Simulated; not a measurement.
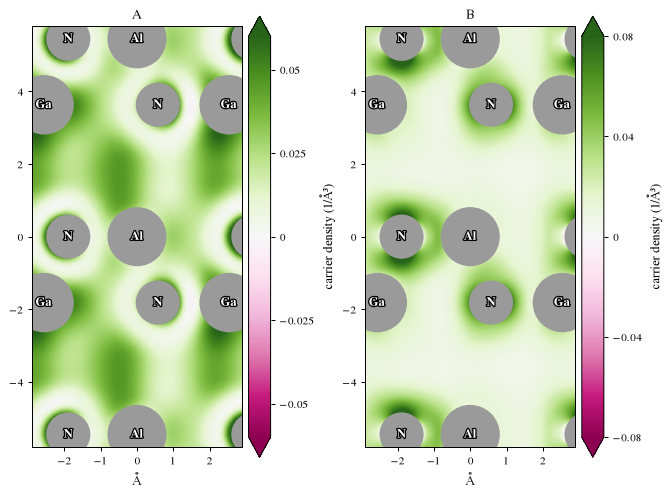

AlGaN₂, doped once with holes and once with electrons (0.2 e in the calculation's cell of 4 atoms, uniform background, atoms fixed). Each panel shows the carrier's density (positive where it sits) on the (110) plane of the conventional cell; grey discs cover the cores. Cores are masked to 0.8 Å (Al), 0.8 Å (Ga) and 0.6 Å (N).

Space group P3m1. The cell comes from a database of computed structures, not from a measurement.

Method: DFT r2SCAN, scalar-relativistic, plane waves, PAW.

Question: Tell the hole from the electron.

Answer: A is the electron: outside the cores it is densest at the edge of the masked cores of Ga and N; it divides as N about 75 %, Ga about 20 % and Al little. B is the hole: outside the cores it is densest at the edge of the masked core of N; it divides as N about 80 %, Ga about 15 % and Al little. Shares are sums over atomic cells sized by the Bader volumes, which fill 10 % (Al), 20 % (Ga) and 70 % (N) of the cell, so only an excess over these marks a preference; they are shares of the net change, screening included, and the band-edge orbitals themselves can be more concentrated.

Run times: 36 s (electron) and 34 s (hole), on 2 threads of AMD EPYC 7R43 64-Core Processor (Zen 3), on a shared host.
